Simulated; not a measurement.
## Two runs on Co

System: Co (P6₃/mmc, 2 atoms in the cell).
Method of the first run: DFT PBEsol, scalar-relativistic, plane waves, PAW, spin-polarised.

The structure derives from an entry of the Crystallography Open Database. Text and figures count atoms from 1; the logs count them from 0 in places.

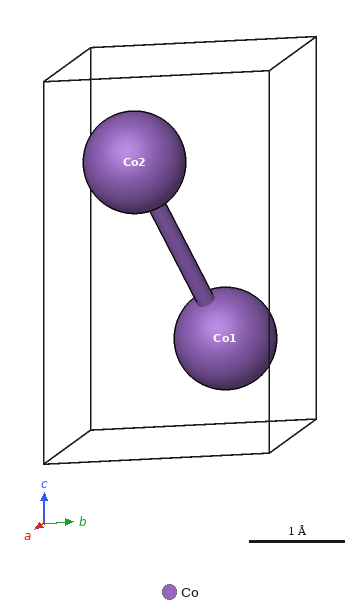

**Figure 1.** The structure (ball-and-stick view of the cell of the calculation, seen slightly off an axis; atoms are numbered from 1 in the order of the input). Near neighbours in the crystal (not all of them lie inside the picture): Co has 12 Co at 2.50 to 2.51 Å.

**Input, the first run**
```yaml
crystal:
  lattice:
    - [2.5074, 0.0, 0.0]
    - [-1.2537, 2.1714720974, 0.0]
    - [0.0, 0.0, 4.0699]
  atoms:
    - { symbol: Co, position: [0.3333333333, 0.6666666667, 0.25], spin: 1.71 }
    - { symbol: Co, position: [0.6666666667, 0.3333333333, 0.75], spin: 1.71 }
magnetization:
  spin_polarized: true
basis:
  ecutwfc: 420
  fft_grid_basis: typed
kpoints:
  mp_grid: { grid: [15, 15, 8] }
hamiltonian:
  xc: pbesol
scf:
  occupations: { method: gaussian, width: 0.05 }
output:
  forces: true
  stress: true
  eigenvalues: true
  bader: true
  write_density: true
  volumetric_format: npy
  populations: true
```

Launched with:
```bash
dft run input.yaml --threads 2 --pin off --max-ram 4096MiB --backend cpu --events-out ev --progress --plain --runs-dir out
```

Hardware: 2 threads of Intel Xeon @ 2.90GHz (Ice Lake), 32 GiB of memory available, shared host.

**Output, shortened to warnings, some set-up lines, iterations and results (the first run)**
```
Basis set: ecut = 420 eV, 415 PW (Γ), exchange–correlation on 36×36×60 points (8 copies of the dense FFT grid, shifted against one another)
Symmetry: 24 space group operations
k-points: 135 of 1800
Initial density: superposition of atomic densities (chi_scale 0.1, normalization cell)
[...]
SCF iter   1: F=—  HF=-10185.639347 eV  |F-HF|=—  |Δ(HF+E_count)|=         —  Δρ=1.18e-1 (↑3.25e-2 ↓1.18e-1)  dr2=2.87e0  dr2_m=3.77e-1  M=3.417 μB ∫|m|=3.554 μB  β_m=0.30  …
SCF iter   2: F=—  HF=-10184.672941 eV  |F-HF|=—  |Δ(HF+E_count)|=   9.66e-1  Δρ=5.26e-2 (↑2.26e-2 ↓5.26e-2)  dr2=1.99e-1  dr2_m=2.72e-1  M=3.422 μB ∫|m|=3.607 μB  β_m=0.38  …
SCF iter   3: F=—  HF=-10185.259539 eV  |F-HF|=—  |Δ(HF+E_count)|=   5.87e-1  Δρ=2.12e-2 (↑2.12e-2 ↓1.43e-2)  dr2=6.28e-3  dr2_m=6.12e-2  M=3.341 μB ∫|m|=3.584 μB  β_m=0.54  …
SCF iter   4: F=—  HF=-10185.800094 eV  |F-HF|=—  |Δ(HF+E_count)|=   5.41e-1  Δρ=1.74e-2 (↑1.74e-2 ↓4.81e-3)  dr2=6.42e-2  dr2_m=8.34e-3  M=3.312 μB ∫|m|=3.594 μB  β_m=0.77  …
SCF iter   5: F=—  HF=-10185.913045 eV  |F-HF|=—  |Δ(HF+E_count)|=   1.13e-1  Δρ=1.50e-2 (↑1.50e-2 ↓6.11e-3)  dr2=5.33e-2  dr2_m=4.29e-3  M=3.270 μB ∫|m|=3.580 μB  β_m=0.65  …
SCF iter   6: F=—  HF=-10185.923132 eV  |F-HF|=—  |Δ(HF+E_count)|=   1.01e-2  Δρ=4.40e-3 (↑4.40e-3 ↓1.73e-3)  dr2=4.30e-3  dr2_m=3.91e-4  M=3.282 μB ∫|m|=3.588 μB  β_m=0.82  …
SCF iter   7: F=—  HF=-10185.923786 eV  |F-HF|=—  |Δ(HF+E_count)|=   6.54e-4  Δρ=9.05e-4 (↑9.05e-4 ↓3.59e-4)  dr2=1.76e-4  dr2_m=1.68e-5  M=3.285 μB ∫|m|=3.590 μB  β_m=0.91  …
SCF iter   8: F=—  HF=-10185.923812 eV  |F-HF|=—  |Δ(HF+E_count)|=   2.58e-5  Δρ=8.02e-5 (↑8.02e-5 ↓2.42e-5)  dr2=1.14e-6  dr2_m=3.72e-7  M=3.285 μB ∫|m|=3.590 μB  β_m=0.82  …
SCF iter   9: F=—  HF=-10185.923812 eV  |F-HF|=—  |Δ(HF+E_count)|=   5.89e-7  Δρ=8.29e-6 (↑5.98e-6 ↓8.29e-6)  dr2=1.89e-9  dr2_m=8.00e-9  M=3.285 μB ∫|m|=3.590 μB  β_m=0.91  …
SCF iter  10: F=-10185.923812 eV  HF=-10185.923812 eV  |F-HF|=2.17e-8  |Δ(HF+E_count)|=   1.95e-8  Δρ=8.10e-6 (↑8.10e-6 ↓6.01e-6)  dr2=2.61e-8  dr2_m=2.62e-10  M=3.285 μB …
SCF 1 converged in 10 iterations: F = -10185.923812 eV  dr2 = 2.61e-8
SCF converged after 10 iterations
Magnetization: 3.2853 μB (18.6426 up, 15.3574 down)
Absolute magnetization: 3.5913 μB (∫|ρ↑−ρ↓|, with the PAW one-centre terms)
Spin contamination: 0.0540 ħ² per cell (⟨S²⟩ above its minimum at these occupations)
Per-site moments (μB) at R_I (Å): [(1.712988519514009, 1.0301526960579444), (1.7129885195140093, 1.0301526960579444)]
Free energy (F): -10185.923812 eV
Harris-Foulkes:  -10185.923812 eV  (|F-HF|=2.17e-8)
Internal energy: -10185.921207 eV  (E = F + TS)
E sigma→0 (E₀):  -10185.922509 eV
Entropy (-TS):   -0.002606 eV (-1.303 meV/atom)
Fermi energy:    18.032045 eV
--- Per-component energies (eV) ---
  E_band       = -505.688691
  E_kinetic    = 905.852026
  E_local      = -5723.561012  (includes V_loc(G=0)·N_el)
  E_nonlocal   = 911.332341
  E_hartree    = 2390.908129
  E_xc         = -314.829877
  E_vxc        = -408.123851  (∫ρ·V_xc dr)
  E_paw        = -2964.725367  (= ΣΔE_a)
  E_vpaw       = -973.020588  (= ΣTr[D̂ρ^β])
  E_aug_tail   = 0.000120  (compensation charges beyond the density's cutoff)
  E_ewald      = -5391.274405
  E_core_change = 0.376838  (= ΣΔE_core)
  E_smearing   = -0.002606  (= −TS)
  E_closure    = 0.000000  (closes the sum)
  Σ components = -10185.923812   (vs F -10185.923812, Δ=0.00e0)
--- Forces (eV/Å), atoms counted from 1 ---
  atom   1  Co    -0.00000000    -0.00000000     0.00000000
  atom   2  Co    -0.00000000     0.00000000     0.00000000
  max |Σ_I F_I| component: 9.25e-18 eV/Å
--- Stress (GPa, compression-positive) ---
      -13.245375      -0.000000       0.000000
        0.000000     -13.245375       0.000000
        0.000000       0.000000     -14.256171
  P = ⅓ Tr σ = -13.5823 GPa (-135.823 kbar)
--- Löwdin populations: 2 sites ---
  site symbol       q [e]    m [muB]
     0     Co     16.7778     1.7066
     1     Co     16.7778     1.7066
  spilling = 0.013071 (of n_electrons = 34.000000)
--- Bader charges: 2 sites ---
  site symbol  charge [e]  shift [e]    m [muB]
     0     Co      0.0000     0.0000     1.6427
     1     Co      0.0000     0.0000     1.6427
  estimated error of the sums over rays = 2.0e-5 e
```

The second run used a changed input.

**The two runs side by side**

```csv
quantity,the first run,the second run
outcome,converged,converged
free energy per atom (eV),−5092.9619,−5092.9499
"energy per atom, smearing taken to zero (eV)",−5092.9613,−5092.9495
gap on the mesh (eV),0.00,0.00
net moment of the cell (μB),3.29,3.29
absolute moment of the cell (μB),3.59,3.60
pressure (GPa),−13.58,−12.30
largest force (eV/Å),0.000,0.544
SCF iterations,10,11
irreducible k-points,135,192
plane waves at Γ,415,415
wall time (shared host),13 s,17 s
```

Which change of the input explains these differences?

The change (lines with − go, lines with + come):
```diff
-    - { symbol: Co, position: [0.3333333333, 0.6666666667, 0.25], spin: 1.71 }
+    - { symbol: Co, position: [0.3333333333, 0.6666666667, 0.2745706283], spin: 1.71 }
```

With the same functional and potentials, the second run lies 12.0 meV per atom higher. The pressure goes from −13.58 to −12.30 GPa. The largest force goes from 0.000 to 0.544 eV/Å. The SCF takes 11 iterations against 10. The irreducible k-points go from 135 to 192.

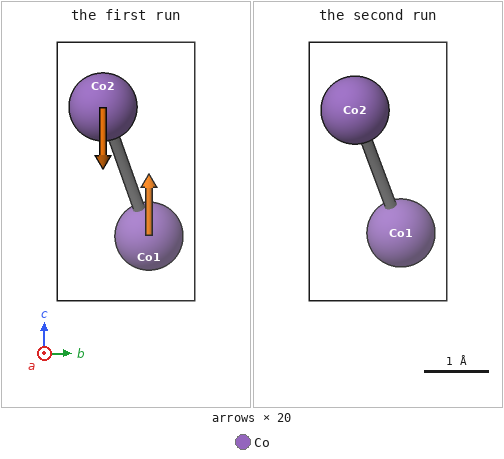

**Figure 2.** The two input geometries at one scale (ball-and-stick view of the cell of the calculation, along the a axis). The orange arrows on the first give the shifts of the atoms relative to the cell, magnified 20 times. The largest moves, 0.050 Å, are those of Co1 and Co2. The cell stays as it was. Among the contacts that change: Co1–Co2 2.497 → 2.579 Å.

**Output, shortened to warnings, some set-up lines, iterations and results (the second run)**
```
Basis set: ecut = 420 eV, 415 PW (Γ), exchange–correlation on 36×36×60 points (8 copies of the dense FFT grid, shifted against one another)
Symmetry: 12 space group operations
k-points: 192 of 1800
Initial density: superposition of atomic densities (chi_scale 0.1, normalization cell)
[...]
SCF iter   1: F=—  HF=-10185.606933 eV  |F-HF|=—  |Δ(HF+E_count)|=         —  Δρ=1.19e-1 (↑3.21e-2 ↓1.19e-1)  dr2=2.91e0  dr2_m=3.91e-1  M=3.424 μB ∫|m|=3.561 μB  β_m=0.30  …
SCF iter   2: F=—  HF=-10184.644027 eV  |F-HF|=—  |Δ(HF+E_count)|=   9.63e-1  Δρ=5.42e-2 (↑2.43e-2 ↓5.42e-2)  dr2=2.40e-1  dr2_m=2.95e-1  M=3.443 μB ∫|m|=3.626 μB  β_m=0.38  …
SCF iter   3: F=—  HF=-10185.240861 eV  |F-HF|=—  |Δ(HF+E_count)|=   5.97e-1  Δρ=2.01e-2 (↑2.01e-2 ↓1.46e-2)  dr2=5.60e-3  dr2_m=5.83e-2  M=3.349 μB ∫|m|=3.592 μB  β_m=0.51  …
SCF iter   4: F=—  HF=-10185.745748 eV  |F-HF|=—  |Δ(HF+E_count)|=   5.05e-1  Δρ=1.70e-2 (↑1.70e-2 ↓4.60e-3)  dr2=6.30e-2  dr2_m=8.57e-3  M=3.315 μB ∫|m|=3.596 μB  β_m=0.63  …
SCF iter   5: F=—  HF=-10185.874645 eV  |F-HF|=—  |Δ(HF+E_count)|=   1.29e-1  Δρ=1.06e-2 (↑1.06e-2 ↓4.66e-3)  dr2=3.31e-2  dr2_m=1.85e-3  M=3.300 μB ∫|m|=3.595 μB  β_m=0.81  …
SCF iter   6: F=—  HF=-10185.899415 eV  |F-HF|=—  |Δ(HF+E_count)|=   2.48e-2  Δρ=6.33e-3 (↑6.33e-3 ↓5.35e-3)  dr2=1.71e-2  dr2_m=5.37e-5  M=3.288 μB ∫|m|=3.598 μB  β_m=0.70  …
SCF iter   7: F=—  HF=-10185.899844 eV  |F-HF|=—  |Δ(HF+E_count)|=   4.29e-4  Δρ=2.01e-3 (↑1.93e-3 ↓2.01e-3)  dr2=1.93e-3  dr2_m=2.19e-6  M=3.290 μB ∫|m|=3.599 μB  β_m=0.79  …
SCF iter   8: F=—  HF=-10185.899885 eV  |F-HF|=—  |Δ(HF+E_count)|=   4.12e-5  Δρ=4.35e-4 (↑2.92e-4 ↓4.35e-4)  dr2=6.79e-5  dr2_m=1.46e-6  M=3.291 μB ∫|m|=3.600 μB  β_m=0.90  …
SCF iter   9: F=—  HF=-10185.899892 eV  |F-HF|=—  |Δ(HF+E_count)|=   6.07e-6  Δρ=6.06e-5 (↑1.82e-5 ↓6.06e-5)  dr2=6.04e-7  dr2_m=2.18e-7  M=3.291 μB ∫|m|=3.600 μB  β_m=0.95  …
SCF iter  10: F=—  HF=-10185.899892 eV  |F-HF|=—  |Δ(HF+E_count)|=   1.49e-7  Δρ=1.05e-5 (↑9.82e-6 ↓1.05e-5)  dr2=3.39e-9  dr2_m=1.96e-8  M=3.291 μB ∫|m|=3.600 μB  β_m=0.89  …
SCF iter  11: F=-10185.899892 eV  HF=-10185.899892 eV  |F-HF|=1.85e-8  |Δ(HF+E_count)|=   3.42e-9  Δρ=6.67e-6 (↑6.37e-6 ↓6.67e-6)  dr2=2.04e-8  dr2_m=6.32e-11  M=3.291 μB …
SCF 1 converged in 11 iterations: F = -10185.899892 eV  dr2 = 2.04e-8
SCF converged after 11 iterations
Magnetization: 3.2914 μB (18.6457 up, 15.3543 down)
Absolute magnetization: 3.6014 μB (∫|ρ↑−ρ↓|, with the PAW one-centre terms)
Spin contamination: 0.0547 ħ² per cell (⟨S²⟩ above its minimum at these occupations)
Per-site moments (μB) at R_I (Å): [(1.7180337268807955, 0.9968270900362503), (1.718033726880796, 0.9968270900362503)]
Free energy (F): -10185.899892 eV
Harris-Foulkes:  -10185.899892 eV  (|F-HF|=1.85e-8)
Internal energy: -10185.897935 eV  (E = F + TS)
E sigma→0 (E₀):  -10185.898913 eV
Entropy (-TS):   -0.001957 eV (-0.978 meV/atom)
Fermi energy:    18.072297 eV
--- Per-component energies (eV) ---
  E_band       = -506.024780
  E_kinetic    = 906.146898
  E_local      = -5744.829043  (includes V_loc(G=0)·N_el)
  E_nonlocal   = 911.389841
  E_hartree    = 2401.346142
  E_xc         = -314.915354
  E_vxc        = -408.237577  (∫ρ·V_xc dr)
  E_paw        = -2964.822863  (= ΣΔE_a)
  E_vpaw       = -973.201410  (= ΣTr[D̂ρ^β])
  E_aug_tail   = 0.000117  (compensation charges beyond the density's cutoff)
  E_ewald      = -5380.590513
  E_core_change = 0.376838  (= ΣΔE_core)
  E_smearing   = -0.001957  (= −TS)
  E_closure    = -0.000000  (closes the sum)
  Σ components = -10185.899892   (vs F -10185.899892, Δ=0.00e0)
--- Forces (eV/Å), atoms counted from 1 ---
  atom   1  Co     0.00000000    -0.00000000    -0.54352734
  atom   2  Co    -0.00000000     0.00000000     0.54352734
  max |Σ_I F_I| component: 0.00e0 eV/Å
--- Stress (GPa, compression-positive) ---
      -12.564439      -0.000000       0.000000
        0.000000     -12.564439       0.000000
        0.000000      -0.000000     -11.766292
  P = ⅓ Tr σ = -12.2984 GPa (-122.984 kbar)
--- Löwdin populations: 2 sites ---
  site symbol       q [e]    m [muB]
     0     Co     16.7773     1.7106
     1     Co     16.7773     1.7106
  spilling = 0.013098 (of n_electrons = 34.000000)
--- Bader charges: 2 sites ---
  site symbol  charge [e]  shift [e]    m [muB]
     0     Co      0.0000     0.0000     1.6457
     1     Co      0.0000     0.0000     1.6457
  estimated error of the sums over rays = 1.2e-4 e
```

For the first run: The cell is under a tension of 13.6 GPa at this level, so it is not at its volume of zero pressure. For the second run: The cell is under a tension of 12.3 GPa at this level, so it is not at its volume of zero pressure.
